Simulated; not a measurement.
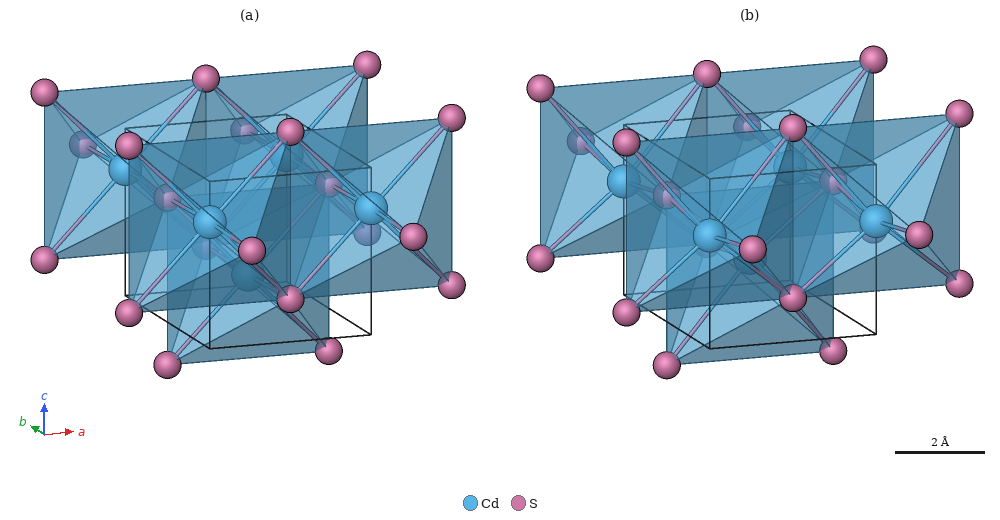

Left: a symmetric starting cell of CdS. Right: the same structure after one change, at the same scale. A polyhedral model of the cell of the calculation, seen slightly off an axis.

Computed with DFT PBE, scalar-relativistic, plane waves, PAW. (plane-wave cutoff 420 eV; k-point mesh 10 × 8 × 10; occupations gaussian; smearing width 0.05 eV; no spin polarisation)

### What distinguishes the right structure from the left one?

The cell is strained by +3.2 % along a, +1.7 % along b, +1.6 % along c (volume +6.6 %) and the Cd atoms are displaced by 0.36 Å relative to the cell. No relaxation follows. The starting cell wasn't computed here and needn't be at equilibrium, so the pressure needn't be due to the change alone.

### What does the change do?

The pressure is −1.6 GPa (not all of it need come from the change, since the unchanged cell can be under pressure at this level too). The principal stresses (compression positive) are −0.6 GPa along a, −0.9 GPa along c, −3.4 GPa along b. The largest forces, 0.42 eV/Å, act on 2 Cd atoms of the calculation's cell. The forces mostly point back along the displacements (cosine −0.79). Among the bonded contacts that change: Cd–S 2.756 → 2.586 to 3.082 Å. The space group stays Pmmn (No. 59).

Run time: the PBE single point behind this (4 atoms in its input) took 82 s of wall time on one thread (processor not recorded). Launch command: `dft run input.yaml --threads 1 --pin off --max-ram 1331MiB --backend cpu --events-out ev --progress --plain --runs-dir out`. The program was a development build.
